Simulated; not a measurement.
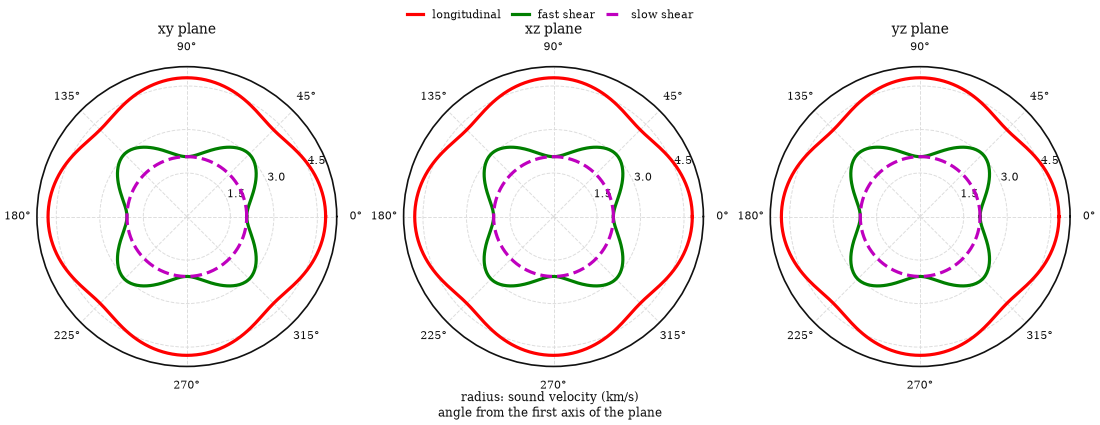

The picture above shows the sound velocities against the direction of travel in the xy, xz and yz planes, from the elastic constants and the density for BaS, space group Fm-3m (No. 225).

Starting cell:
```xyz
2
Lattice="0.0000 3.1938 3.1938 3.1938 0.0000 3.1938 3.1938 3.1938 0.0000" Properties=species:S:1:pos:R:3 pbc="T T T"
Ba    0.0000    0.0000    0.0000
S     3.1938    3.1938    3.1938
```

Computed with an electronic-structure code: plane-wave DFT, no spin polarisation; elastic constants in Voigt order on the axes of the given cell. Level: PBE.

- k mesh: 5×5×5
- occupations: fixed
- potentials: built-in PAW
- wave cutoff: 420 eV
- density cutoff: 1680 eV
- program settings: xc grid level 2, xc grid task forces

**How fast does sound travel along the Cartesian axes?**

Along x the longitudinal wave runs at 4.78 km/s and the transverse ones at 2.06 and 2.06 km/s, the same along y and z; along x + y they run at 4.23, 3.04 and 2.06 km/s (density 4.32 g/cm³).

Timing: the PBE elastic-constant run behind this (2 atoms in its input) took 2.7 s on 2 threads of Arm Neoverse V2, with a peak memory of 0.34 GiB. The host was shared, so the time is rough. The program was a development build.
